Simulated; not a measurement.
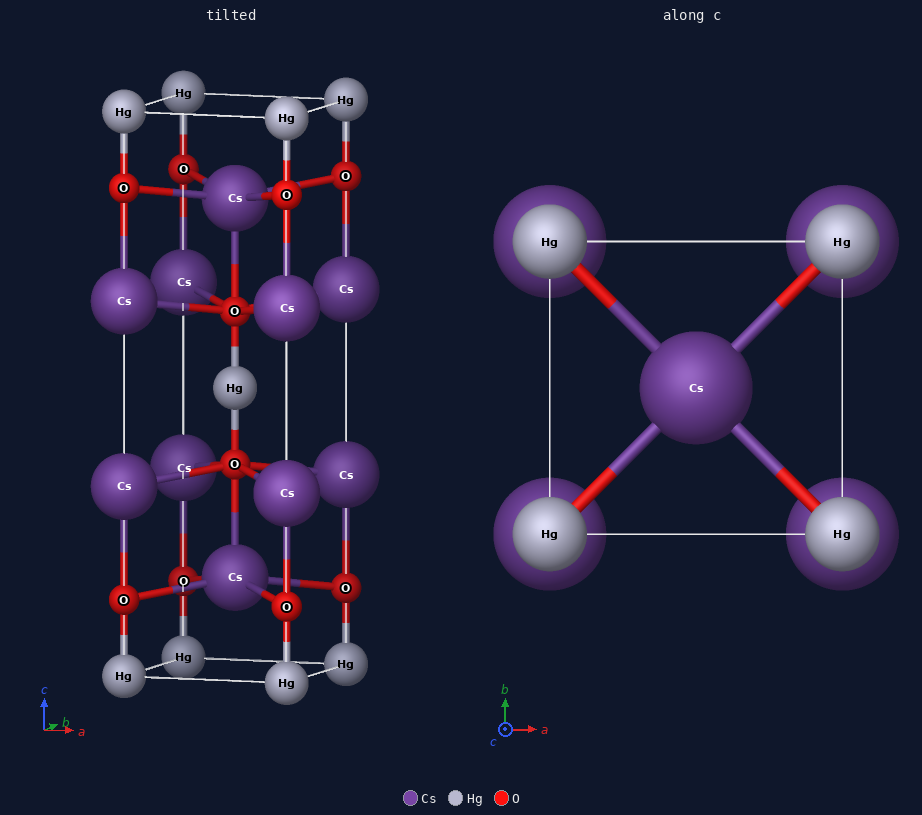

We look at a ball-and-stick model of the crystal slightly off an axis and along the c axis. Thin lines show the conventional unit cell, with boundary atoms drawn in all their periodic places. Cell: a = 4.42 Å, b = 4.42 Å, c = 14.52 Å, α = 90.00°, β = 90.00°, γ = 90.00°.

The structure was taken from a structure as deposited in the Crystallography Open Database. Earlier steps of the study may have refined or changed the cell and positions. It was the input of a calculation with the program.

Question: What is this?

Answer: The structure is one of Cs2HgO2. Its lattice is body-centred tetragonal, its space group I4/mmm (No. 139). One cell contains 4 Cs, 2 Hg, 4 O, 10 atoms in all. Cs is linked to five O in a distorted square pyramidal arrangement at about 2.9 to 3.2 Å. Hg is surrounded by two O in a linear arrangement at about 2.0 Å. The neighbours of O are five Cs and one Hg in a distorted octahedral arrangement (about 2.9 to 3.2 Å to Cs, 2.0 Å to Hg). With all bonds counted the structure is a three-dimensional framework. Leaving out the bonds to Cs, what remains is separate HgO2 groups.

Calculation details: DFT r2SCAN, scalar-relativistic, plane waves, PAW; an energy cutoff of 500 eV, k-points about 0.20 Å⁻¹ apart, Gaussian smearing of 0.02 eV, no spin polarisation.

Question: Is the electronic structure metallic or gapped?

Answer: A semiconductor at this level, with a gap of 2.60 eV, indirect.

Question: List the Bader charges.

Answer: Cs +0.83 e; Hg +0.65 e; O -1.15 e.

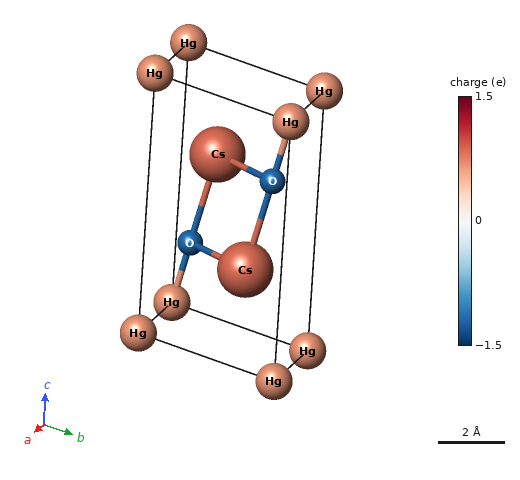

The atoms coloured by those charges. The run's cell of 5 atoms is drawn in a reduced setting, so axes and origin can differ from the first picture.

Question: Does the calculation find this structure at rest?

Answer: Yes. All forces vanish to within 0.01 eV/Å. The pressure is 0.0 GPa, close to zero.

The r2SCAN single point behind this (5 atoms in its input) took 11 min on one thread of Intel Xeon at 2.5 GHz (Skylake/Cascade Lake). Launch command: `dft run input.yaml --threads 1 --pin off --max-ram 2560MiB --backend cpu --events-out ev --progress --plain --runs-dir out`. The host was shared, so the time is rough. The program was a development build.
